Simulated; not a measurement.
# NiC2S2N2: one candidate structure, part 2 of 3

Where does NiC2S2N2 go from the start given, structure reported for this formula (C2/m, No. 12)?

DFT PBE, scalar-relativistic, plane waves, PAW. Earlier steps stand in the parts before.

## Step 3: A loose first relaxation

Contents of input.yaml:

```yaml
crystal:
  lattice:
    - [5.2535, -1.80944, 0.0]
    - [5.2535, 1.80944, 0.0]
    - [-1.85403, 0.0, 5.87701]
  atoms:
    - { symbol: Ni, position: [0.0, 0.0, 0.0], spin: 1.45 }
    - { symbol: C, position: [0.7633, 0.7633, 0.2086] }
    - { symbol: C, position: [0.2367, 0.2367, 0.7914] }
    - { symbol: S, position: [0.6222, 0.6222, 0.2543] }
    - { symbol: S, position: [0.3778, 0.3778, 0.7457] }
    - { symbol: "N", position: [0.8675, 0.8675, 0.1699] }
    - { symbol: "N", position: [0.1325, 0.1325, 0.8301] }
basis:
  ecutwfc: 420
kpoints:
  mp_grid: { grid: [6, 6, 4] }
hamiltonian:
  xc: pbe
scf:
  occupations: { method: gaussian, width: 0.1 }
  lower_state_search: "off"
output:
  forces: true
  stress: true
  eigenvalues: true
  populations: true
magnetization:
  spin_polarized: true
relax:
  adjacent_minimum: "off"
  f_tol: 0.04
  max_steps: 70
  cell: { stress_tol: 0.4 }
```

Launch:

```sh
$ dft run input.yaml --threads 1 --pin off --max-ram 2560MiB --backend cpu --events-out ev --progress --plain --runs-dir out
```

The program printed:

```text
Warning: RAYON_NUM_THREADS=1 ignored (pool sized by the plan → 1); use --threads N
Engine: dft, aarch64-unknown-linux-gnu
Pseudopotentials: kind: paw
Pseudopotential: Ni, paw, valence charge 18, recommended cutoff 420 eV (normal), Ni.paw
Pseudopotential: C, paw, valence charge 4, recommended cutoff 420 eV (normal), C.paw
Pseudopotential: S, paw, valence charge 6, recommended cutoff 420 eV (normal), S.paw
Pseudopotential: N, paw, valence charge 5, recommended cutoff 420 eV (normal), N.paw
Functional definition: PBE
  parameter kappa = 0.804
  parameter beta = 0.06672455060314922
  exchange = pbe_x(kappa = kappa, mu = beta*pi^2/3)
  correlation = pbe_c(beta = beta)
Crystal: 7 atoms, lattice volume = 111.732 Å³
Basis set: ecut = 420 eV, 2179 PW (Γ), exchange–correlation on 80×80×90 points (8 copies of the dense FFT grid, shifted against one another)
Bands: 32, of which v1, the nominal top of the filled ones, is band 24 counted from 1 (23 counted from 0)
Symmetry: 4 space group operations
Space group: C2/m (ITA 12), of the structure as read, at distance tolerance 4.8e-5 Å
Magnetic group: BNS 12.58 (UNI 65), of the structure as read, at distance tolerance 4.8e-5 Å
k-points: 47 of 144
Non-local potential: Ni, projectors of the file, l = 0: 3, l = 1: 2, l = 2: 3, l = 3: 1
Non-local potential: C, projectors of the file, l = 0: 2, l = 1: 2, l = 2: 1
Non-local potential: S, projectors of the file, l = 0: 2, l = 1: 2, l = 2: 2
Non-local potential: N, projectors of the file, l = 0: 2, l = 1: 2, l = 2: 1
PAW form: soft (Blöchl's): semilocal exchange-correlation on the pseudo side does not see the compensation charge
PAW one-centre angular grid: Ni, 590 points (default); XC on 64 Gauss nodes
PAW one-centre angular grid: C, 110 points (default); XC on 64 Gauss nodes
PAW one-centre angular grid: S, 110 points (default); XC on 64 Gauss nodes
PAW one-centre angular grid: N, 110 points (default); XC on 64 Gauss nodes
Initial density: superposition of atomic densities (chi_scale 0.1, normalization cell, long waves kept (reshape's long-wave potential 0.20 eV rms))
Starting moments: Σ|m| = 1.45 μB on 1 of 7 sites
Initial wavefunctions: pseudopotential atomic-orbital guess
Functional: x = pbe(κ = 0.804, μ = 0.2195149727645171), c = pbe(β = 0.06672455060314922)
SCF iter   1: F=—  HF=-8922.455649 eV  |F-HF|=—  |Δ(HF+E_count)|=         —  Δρ=1.80e-1 (↑6.87e-2 ↓1.80e-1)  dr2=6.32e1  dr2_m=3.66e0  M=0.134 μB ∫|m|=0.172 μB  β_m=0.30  ethr=3.10e-3  ⟨swp⟩=6.6  Hψ=14393  notcnv=0
preconditioner: auto → Kerker (q_TF=auto, 2.370 Å⁻¹)  [metal: Δε(μ)=0.010 eV  Ē_g=12.236 eV  σ=0.100 eV  W_gap=0.06  n_scr=24 (ndim 8)  ℏωp=22.2 eV  f_vac=0.062  D(μ)=3.95/eV (n_scr^D=28)]
spin=Collinear: Kerker preconditioning applied to the charge; magnetization (m = ρ↑ − ρ↓) channel mixes plain (no charge-response kernel on spin).
SCF iter   2: F=—  HF=-8913.739044 eV  |F-HF|=—  |Δ(HF+E_count)|=    8.72e0  Δρ=4.72e-2 (↑4.38e-2 ↓4.72e-2)  dr2=4.73e0  dr2_m=1.13e-1  M=1.295 μB ∫|m|=1.314 μB  β_m=0.30  ethr=3.10e-3  ⟨swp⟩=3.6  Hψ=7891  notcnv=0  defer=222
SCF iter   3: F=—  HF=-8912.761319 eV  |F-HF|=—  |Δ(HF+E_count)|=   9.78e-1  Δρ=3.30e-2 (↑2.37e-2 ↓3.30e-2)  dr2=5.03e0  dr2_m=1.12e-1  M=1.369 μB ∫|m|=1.393 μB  β_m=0.30  ethr=3.10e-3  ⟨swp⟩=2.4  Hψ=6523  notcnv=0  defer=224
SCF iter   4: F=—  HF=-8911.902171 eV  |F-HF|=—  |Δ(HF+E_count)|=   8.59e-1  Δρ=5.54e-2 (↑1.28e-2 ↓5.54e-2)  dr2=2.74e0  dr2_m=7.19e-1  M=1.882 μB ∫|m|=1.918 μB  β_m=1.00  ethr=3.10e-3  ⟨swp⟩=2.8  Hψ=6381  notcnv=0  defer=218
SCF iter   5: F=—  HF=-8911.648448 eV  |F-HF|=—  |Δ(HF+E_count)|=   2.54e-1  Δρ=7.92e-3 (↑7.92e-3 ↓5.82e-3)  dr2=2.37e-1  dr2_m=7.87e-3  M=1.994 μB ∫|m|=2.069 μB  β_m=0.30  ethr=3.10e-3  ⟨swp⟩=2.0  Hψ=5681  notcnv=0  defer=210
SCF iter   6: F=—  HF=-8911.751341 eV  |F-HF|=—  |Δ(HF+E_count)|=   1.03e-1  Δρ=4.15e-3 (↑4.15e-3 ↓3.61e-3)  dr2=4.60e-2  dr2_m=5.56e-3  M=1.996 μB ∫|m|=2.085 μB  β_m=1.00  ethr=4.94e-4  ⟨swp⟩=2.8  Hψ=5906  notcnv=0  defer=226
SCF iter   7: F=—  HF=-8911.814149 eV  |F-HF|=—  |Δ(HF+E_count)|=   6.28e-2  Δρ=2.47e-3 (↑2.47e-3 ↓2.40e-3)  dr2=2.22e-2  dr2_m=8.34e-4  M=1.999 μB ∫|m|=2.122 μB  β_m=1.00  ethr=9.58e-5  ⟨swp⟩=2.6  Hψ=4987  notcnv=0  defer=226
SCF iter   8: F=—  HF=-8911.867901 eV  |F-HF|=—  |Δ(HF+E_count)|=   5.38e-2  Δρ=5.90e-3 (↑3.23e-3 ↓5.90e-3)  dr2=7.71e-2  dr2_m=2.05e-3  M=2.000 μB ∫|m|=2.135 μB  β_m=0.30  ethr=4.62e-5  ⟨swp⟩=2.0  Hψ=5239  notcnv=0  defer=226
SCF iter   9: F=—  HF=-8911.883455 eV  |F-HF|=—  |Δ(HF+E_count)|=   1.56e-2  Δρ=2.07e-3 (↑2.07e-3 ↓1.26e-3)  dr2=1.09e-2  dr2_m=3.11e-4  M=2.000 μB ∫|m|=2.142 μB  β_m=1.00  ethr=4.62e-5  ⟨swp⟩=1.6  Hψ=3885  notcnv=0  defer=226
SCF iter  10: F=—  HF=-8911.892483 eV  |F-HF|=—  |Δ(HF+E_count)|=   9.03e-3  Δρ=1.14e-3 (↑1.14e-3 ↓1.14e-3)  dr2=1.19e-3  dr2_m=1.04e-3  M=2.000 μB ∫|m|=2.150 μB  β_m=1.00  ethr=2.27e-5  ⟨swp⟩=1.5  Hψ=2918  notcnv=0  defer=226
SCF iter  11: F=—  HF=-8911.897881 eV  |F-HF|=—  |Δ(HF+E_count)|=   5.40e-3  Δρ=1.32e-3 (↑2.13e-4 ↓1.32e-3)  dr2=2.24e-3  dr2_m=3.75e-4  M=2.000 μB ∫|m|=2.153 μB  β_m=1.00  ethr=2.47e-6  ⟨swp⟩=2.0  Hψ=4976  notcnv=0  defer=226
SCF iter  12: F=—  HF=-8911.901435 eV  |F-HF|=—  |Δ(HF+E_count)|=   3.55e-3  Δρ=1.03e-3 (↑5.26e-4 ↓1.03e-3)  dr2=2.43e-3  dr2_m=6.75e-5  M=2.000 μB ∫|m|=2.154 μB  β_m=1.00  ethr=2.47e-6  ⟨swp⟩=1.6  Hψ=3927  notcnv=0  defer=226
SCF iter  13: F=—  HF=-8911.903596 eV  |F-HF|=—  |Δ(HF+E_count)|=   2.16e-3  Δρ=1.18e-3 (↑3.77e-4 ↓1.18e-3)  dr2=2.05e-3  dr2_m=1.81e-4  M=2.000 μB ∫|m|=2.154 μB  β_m=0.30  ethr=2.47e-6  ⟨swp⟩=2.0  Hψ=4650  notcnv=0  defer=226
Mixer restart at iter 13: flushing history
spin-set hold released at iteration 13 (site moments contracting): the magnetisation degrees of freedom join the quasi-Newton model from the next iteration; the mixer history was flushed
SCF iter  14: F=—  HF=-8911.905049 eV  |F-HF|=—  |Δ(HF+E_count)|=   1.45e-3  Δρ=1.19e-4 (↑1.07e-4 ↓1.19e-4)  dr2=2.79e-5  dr2_m=3.03e-6  M=2.000 μB ∫|m|=2.156 μB  β_m=0.46  ethr=2.47e-6  ⟨swp⟩=2.0  Hψ=4049  notcnv=0  defer=226
SCF iter  15: F=—  HF=-8911.906300 eV  |F-HF|=—  |Δ(HF+E_count)|=   1.25e-3  Δρ=4.55e-4 (↑4.55e-4 ↓4.53e-4)  dr2=6.51e-4  dr2_m=3.06e-6  M=2.000 μB ∫|m|=2.157 μB  β_m=0.57  ethr=5.80e-8  ⟨swp⟩=2.5  Hψ=5320  notcnv=0  defer=226
SCF iter  16: F=—  HF=-8911.906713 eV  |F-HF|=—  |Δ(HF+E_count)|=   4.14e-4  Δρ=5.55e-4 (↑3.69e-5 ↓5.55e-4)  dr2=2.63e-4  dr2_m=8.50e-5  M=2.000 μB ∫|m|=2.159 μB  β_m=0.79  ethr=5.80e-8  ⟨swp⟩=2.2  Hψ=5050  notcnv=0  defer=226
SCF iter  17: F=—  HF=-8911.906701 eV  |F-HF|=—  |Δ(HF+E_count)|=   1.26e-5  Δρ=1.74e-4 (↑4.56e-5 ↓1.74e-4)  dr2=3.84e-5  dr2_m=5.96e-6  M=2.000 μB ∫|m|=2.159 μB  β_m=0.62  ethr=5.80e-8  ⟨swp⟩=2.1  Hψ=4517  notcnv=0  defer=226
SCF iter  18: F=—  HF=-8911.906718 eV  |F-HF|=—  |Δ(HF+E_count)|=   1.71e-5  Δρ=1.36e-5 (↑9.18e-6 ↓1.36e-5)  dr2=1.20e-6  dr2_m=1.67e-8  M=2.000 μB ∫|m|=2.159 μB  β_m=0.71  ethr=5.80e-8  ⟨swp⟩=2.7  Hψ=4496  notcnv=0  defer=226
SCF iter  19: F=—  HF=-8911.906718 eV  |F-HF|=—  |Δ(HF+E_count)|=   1.57e-7  Δρ=1.17e-5 (↑6.50e-6 ↓1.17e-5)  dr2=5.06e-7  dr2_m=1.46e-8  M=2.000 μB ∫|m|=2.159 μB  β_m=0.85  ethr=2.49e-9  ⟨swp⟩=2.0  Hψ=3536  notcnv=0  defer=226
SCF iter  20: F=—  HF=-8911.906718 eV  |F-HF|=—  |Δ(HF+E_count)|=   1.21e-7  Δρ=3.55e-6 (↑2.79e-6 ↓3.55e-6)  dr2=1.29e-7  dr2_m=2.62e-9  M=2.000 μB ∫|m|=2.159 μB  β_m=0.93  ethr=1.05e-9  ⟨swp⟩=2.0  Hψ=3937  notcnv=0  defer=226
iter 21 did not close the SCF: its close was put off until two iterations running show no level that it waits for move by more than its bar (scf_convergence_deferred on its scf_iter line)
SCF iter  21: F=-8911.906718 eV  HF=-8911.906718 eV  |F-HF|=1.45e-8  |Δ(HF+E_count)|=   3.64e-8  Δρ=3.20e-6 (↑1.48e-6 ↓3.20e-6)  dr2=3.42e-8  dr2_m=1.27e-9  M=2.000 μB ∫|m|=2.159 μB  β_m=0.90  ethr=2.08e-10  ⟨swp⟩=11.1  Hψ=13189  notcnv=0
iter 22 did not close the SCF: its close was put off until two iterations running show no level that it waits for move by more than its bar (scf_convergence_deferred on its scf_iter line)
SCF iter  22: F=-8911.906718 eV  HF=-8911.906718 eV  |F-HF|=3.47e-9  |Δ(HF+E_count)|=   5.52e-9  Δρ=1.39e-6 (↑5.62e-7 ↓1.39e-6)  dr2=5.25e-9  dr2_m=2.06e-10  M=2.000 μB ∫|m|=2.159 μB  β_m=0.95  ethr=7.12e-11  ⟨swp⟩=2.0  Hψ=8553  notcnv=0
SCF iter  23: F=-8911.906718 eV  HF=-8911.906718 eV  |F-HF|=5.88e-10  |Δ(HF+E_count)|=  1.15e-10  Δρ=5.71e-7 (↑1.87e-7 ↓5.71e-7)  dr2=8.91e-10  dr2_m=4.66e-11  M=2.000 μB ∫|m|=2.159 μB  ethr=1.09e-11  ⟨swp⟩=1.3  Hψ=6230  notcnv=0
SCF 1 converged in 23 iterations: F = -8911.906718 eV  dr2 = 8.91e-10
relax step   1: F+E_penalty+E_count = -8911.90671820 eV  Δ(F+E_penalty+E_count) = +0.000e0 eV  max|allowed force component| = 3.248e0 eV/Å  Δτ_max = 0.0000 Å  P = +2.573 GPa  Ω = 111.732 Å³  (23 SCF iters, dr2 threshold 1.00e-7 eV, accepted)
[... from here on, the SCF cycles and remarks between the steps are left out ...]
relax step   2: F+E_penalty+E_count = -8912.03236549 eV  Δ(F+E_penalty+E_count) = -1.256e-1 eV  max|allowed force component| = 1.388e0 eV/Å  Δτ_max = 0.0794 Å  P = +1.725 GPa  Ω = 118.630 Å³  energy of the carried Pulay correction = -1.174e-2 eV  (11 SCF iters, dr2 threshold 7.00e-7 eV, accepted)
relax step   3: F+E_penalty+E_count = -8912.08454691 eV  Δ(F+E_penalty+E_count) = -5.218e-2 eV  max|allowed force component| = 1.227e-1 eV/Å  Δτ_max = 0.0350 Å  P = +0.037 GPa  Ω = 119.670 Å³  energy of the carried Pulay correction = -1.345e-2 eV  (8 SCF iters, dr2 threshold 7.00e-7 eV, accepted)
relax step   4: F+E_penalty+E_count = -8912.08543470 eV  Δ(F+E_penalty+E_count) = -8.878e-4 eV  max|allowed force component| = 6.064e-2 eV/Å  Δτ_max = 0.0192 Å  P = -0.077 GPa  Ω = 120.565 Å³  energy of the carried Pulay correction = -1.491e-2 eV  (8 SCF iters, dr2 threshold 7.00e-7 eV, accepted)
relax step   5: F+E_penalty+E_count = -8912.08645873 eV  Δ(F+E_penalty+E_count) = -1.024e-3 eV  max|allowed force component| = 6.393e-2 eV/Å  Δτ_max = 0.0060 Å  P = -0.020 GPa  Ω = 120.337 Å³  energy of the carried Pulay correction = -1.453e-2 eV  (6 SCF iters, dr2 threshold 2.30e-7 eV, accepted)
relax step   6: F+E_penalty+E_count = -8912.08725237 eV  Δ(F+E_penalty+E_count) = -7.936e-4 eV  max|allowed force component| = 4.545e-2 eV/Å  Δτ_max = 0.0072 Å  P = -0.003 GPa  Ω = 120.266 Å³  energy of the carried Pulay correction = -1.442e-2 eV  (7 SCF iters, dr2 threshold 2.55e-7 eV, accepted)
relax step   7: F+E_penalty+E_count = -8912.08760163 eV  Δ(F+E_penalty+E_count) = -3.493e-4 eV  max|allowed force component| = 2.490e-2 eV/Å  Δτ_max = 0.0082 Å  P = +0.026 GPa  Ω = 120.300 Å³  energy of the carried Pulay correction = -1.447e-2 eV  (8 SCF iters, dr2 threshold 1.29e-7 eV, accepted)
relax step   8: F+E_penalty+E_count = -8912.11327859 eV  Δ(F+E_penalty+E_count) = -2.568e-2 eV  max|allowed force component| = 2.178e-2 eV/Å  Δτ_max = 0.0000 Å  P = +0.302 GPa  Ω = 120.300 Å³  stress off target by 4.95e-1 GPa  SCF on the basis re-selected at this cell (its energy is not comparable with the rows above)  (9 SCF iters)
relax step   9: F+E_penalty+E_count = -8912.11351626 eV  Δ(F+E_penalty+E_count) = -2.377e-4 eV  max|allowed force component| = 3.299e-2 eV/Å  Δτ_max = 0.0316 Å  P = +0.152 GPa  Ω = 123.573 Å³  energy of the carried Pulay correction = -6.172e-3 eV  (9 SCF iters, dr2 threshold 6.12e-7 eV, accepted)
relax step  10: F+E_penalty+E_count = -8912.11116542 eV  Δ(F+E_penalty+E_count) = +2.351e-3 eV  max|allowed force component| = 1.144e-2 eV/Å  Δτ_max = 0.0175 Å  P = +0.008 GPa  Ω = 125.154 Å³  energy of the carried Pulay correction = -9.430e-3 eV  (10 SCF iters, accepted)
relax step  11: F+E_penalty+E_count = -8912.12264509 eV  Δ(F+E_penalty+E_count) = -1.148e-2 eV  max|allowed force component| = 1.180e-2 eV/Å  Δτ_max = 0.0000 Å  P = +0.053 GPa  Ω = 125.154 Å³  stress off target by 1.68e-1 GPa  SCF on the basis re-selected at this cell (its energy is not comparable with the rows above)  (8 SCF iters)
basis re-selected at this cell: Δ(F+E_penalty+E_count) = -1.148e-2 eV, ΔP = +0.046 GPa vs the last step (what re-selecting the basis moved, of the pressure what is left beyond the Pulay correction that the steps carried, after the strain that the cell walked since its last selection, with what the two solves' SCF thresholds leave and, on support functions, any second-order correction that the steps lacked; it is no measure of the basis error at this ecutwfc). This SCF's stress stands 1.68e-1 GPa from its target on what of the cell is left free (relax.cell.stress_tol is 4.00e-1 GPa) and its largest allowed force component is 1.18e-2 eV/Å (relax.f_tol is 4.00e-2 eV/Å): within both
SCF converged after 8 iterations
Magnetization: 2.0000 μB (25.0000 up, 23.0000 down)
Absolute magnetization: 2.1554 μB (∫|ρ↑−ρ↓|, with the PAW one-centre terms)
Spin contamination: 0.0084 ħ² per cell (⟨S²⟩ above its minimum at these occupations)
Per-site moments (μB) at R_I (Å): [(1.3115993917169797, 0.797836859650529), (-0.005136078852258566, 0.4844262599735296), (-0.005136078852258539, 0.48442625997352745), (0.07423513518251663, 0.6809831527671849), (0.07423513518251713, 0.6809831527671866), (0.052966860900816946, 0.4844262599735296), (0.05296686090081641, 0.48442625997352745)]
Free energy (F): -8912.122645 eV
Harris-Foulkes:  -8912.122645 eV  (|F-HF|=9.09e-11)
Internal energy: -8912.122645 eV  (E = F + TS)
E sigma→0 (E₀):  -8912.122645 eV
Entropy (-TS):   -0.000001 eV (-0.000 meV/atom)
Fermi energy:    3.611034 eV
--- Per-component energies (eV) ---
  E_band       = -681.695950
  E_kinetic    = 922.433774
  E_local      = -8053.277481  (includes V_loc(G=0)·N_el)
  E_nonlocal   = 846.793132
  E_hartree    = 3367.537951
  E_xc         = -486.221801
  E_vxc        = -543.377935  (∫ρ·V_xc dr)
  E_paw        = -3285.571630  (= ΣΔE_a)
  E_vpaw       = -589.343674  (= ΣTr[D̂ρ^β])
  E_aug_tail   = 0.000682  (compensation charges beyond the density's cutoff)
  E_ewald      = -2223.817272
  E_smearing   = -0.000001  (= −TS)
  E_closure    = 0.000000  (closes the sum)
  Σ components = -8912.122645   (vs F -8912.122645, Δ=0.00e0)
--- Forces (eV/Å), atoms counted from 1 ---
  atom   1  Ni     0.00000000     0.00000000    -0.00000000
  atom   2  C     -0.00787225    -0.00000000     0.00606234
  atom   3  C      0.00787225     0.00000000    -0.00606234
  atom   4  S      0.01179687    -0.00000000    -0.00717720
  atom   5  S     -0.01179687     0.00000000     0.00717720
  atom   6  N     -0.00471294     0.00000000    -0.00112905
  atom   7  N      0.00471294    -0.00000000     0.00112905
  max |Σ_I F_I| component: 8.67e-19 eV/Å
--- Stress (GPa, compression-positive) ---
       -0.023215       0.000000       0.007361
        0.000000       0.015243       0.000000
        0.007360      -0.000000       0.168077
  P = ⅓ Tr σ = 0.0534 GPa (0.534 kbar)
--- Band table (eV; the first three rows and the last of 94) ---
  k-point 0 ↑: bands = ["-100.8836", "-61.3928", "-61.2033", "-61.1730", "-15.1183", "-14.6705", "-11.1515", "-11.1356", "-5.4007", "-4.5234", "-3.0252", "-2.3021", "-1.6738", "-1.5961", "-0.6363", "-0.5723", "-0.1856", "0.3321", "1.2992", "1.3007", "1.3869", "1.4731", "1.5392", "3.1652", "3.2025", "6.7489", "7.0772", "7.5604", "8.3157", "8.4135", "8.8222", "9.5036"]
[... 3 lines left out ...]
--- Relaxed structure (9 steps of the walk, 9 accepted, 2 SCFs on fresh bases) ---
  F+E_penalty+E_count = -8912.12264509 eV   max|allowed force component| = 1.180e-2 eV/Å   (the final SCF, on the basis selected at the relaxed cell)
  cell:  # Å, volume = 125.1537 Å³
    - [5.224117097950218, -1.8598743007487772, 0.024952112871901973]
    - [5.224117097950218, 1.8598743007487772, 0.024952112871901973]
    - [-1.8157468366314546, 0.0, 6.4317926906364855]
  atoms:
    - { symbol: Ni, position: [-3.418516786731502e-20, -3.418516786731502e-20, -1.6866919704084778e-19] }
    - { symbol: C, position: [0.7638199874374048, 0.7638199874374048, 0.19260830873318585] }
    - { symbol: C, position: [0.23618001256259513, 0.23618001256259513, 0.8073916912668144] }
    - { symbol: S, position: [0.6160746401286112, 0.6160746401286112, 0.23801964268306286] }
    - { symbol: S, position: [0.383925359871389, 0.383925359871389, 0.7619803573169373] }
    - { symbol: N, position: [0.8666557494807722, 0.8666557494807722, 0.15263995864015126] }
    - { symbol: N, position: [0.13334425051922813, 0.13334425051922813, 0.8473600413598489] }
--- Löwdin populations: 7 sites ---
  site symbol       q [e]    m [muB]
     0     Ni     17.0976     1.2776
     1      C      3.9378    -0.0289
     2      C      3.9378    -0.0289
     3      S      5.9907     0.2371
     4      S      5.9907     0.2371
     5      N      5.3052     0.1524
     6      N      5.3052     0.1524
  spilling = 0.009058 (of n_electrons = 48.000000)
```

Run time: 4.5 min. Hardware: 1 thread of Arm Neoverse V1, shared host; peak memory 0.62 GiB.

Relaxation path:

```
step  E - E(step 1) (eV/cell)  largest force component (eV/Å)  pressure (GPa)  volume (Å³)
   1                   0.0000                          3.2479            2.57       111.73
   2                  -0.1256                          1.3881            1.73       118.63
   3                  -0.1778                          0.1227            0.04       119.67
   4                  -0.1787                          0.0606           -0.08       120.57
   5                  -0.1797                          0.0639           -0.02       120.34
   6                  -0.1805                          0.0455            0.00       120.27
   7                  -0.1809                          0.0249            0.03       120.30
   8                  -0.2066                          0.0218            0.30       120.30
   9                  -0.2068                          0.0330            0.15       123.57
  10                  -0.2044                          0.0114            0.01       125.15
  11                  -0.2159                          0.0118            0.05       125.15
```

Step 1 is the start. Steps 8, 11 each repeat the geometry before them on a plane-wave basis chosen anew, so the energy can jump there without any move. The walk judges its steps with a correction for the finite basis (Pulay term) that this column leaves out, so accepted steps can climb here and lower ones be refused.

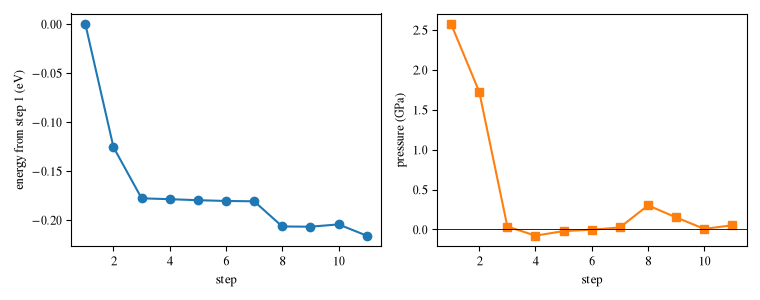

Energy and pressure along the relaxation.

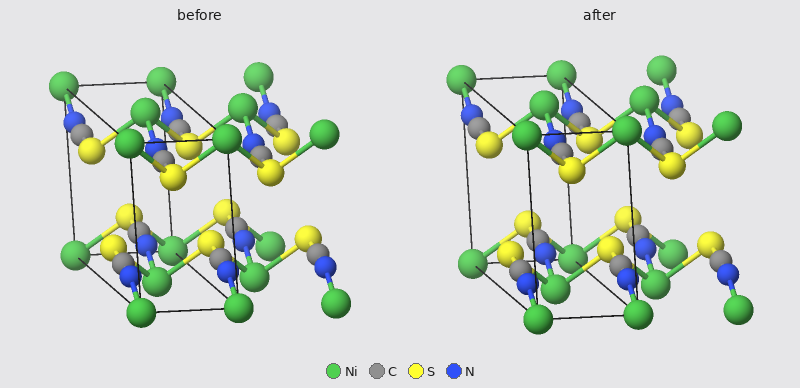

The structure before (left) and after (right) the relaxation, drawn at the same scale.

Lengths and angles in the start's conventional setting:

|  | before | after | change |
| --- | --- | --- | --- |
| a (Å) | 10.507 | 10.448 | -0.6 % |
| b (Å) | 3.619 | 3.720 | +2.8 % |
| c (Å) | 6.163 | 6.683 | +8.4 % |
| β (°) | 107.51 | 105.49 | -1.9 % |
| volume (Å³/atom) | 15.96 | 17.88 | +12.0 % |
| shortest distance (Å) | 1.189 | 1.174 | -1.2 % |
| space group (0.01 Å) | C2/m | C2/m | same |

The end holds layers, chains or molecules that no bond joins, and this functional has no dispersion term, so the space between them comes out too large.

The run keeps the 4 symmetry operations of the start, so it could not have lowered the symmetry.

Per atom:

```
atom  moment in the atom's sphere (μB)  Löwdin electrons
 Ni1                              1.31             17.10
  C2                             -0.01              3.94
  C3                             -0.01              3.94
  S4                              0.07              5.99
  S5                              0.07              5.99
  N6                              0.05              5.31
  N7                              0.05              5.31
```

The Löwdin counts miss 0.43 of the 48 electrons, which the atomic orbitals do not span, so they are no charges.

[end of part 2 of 3]
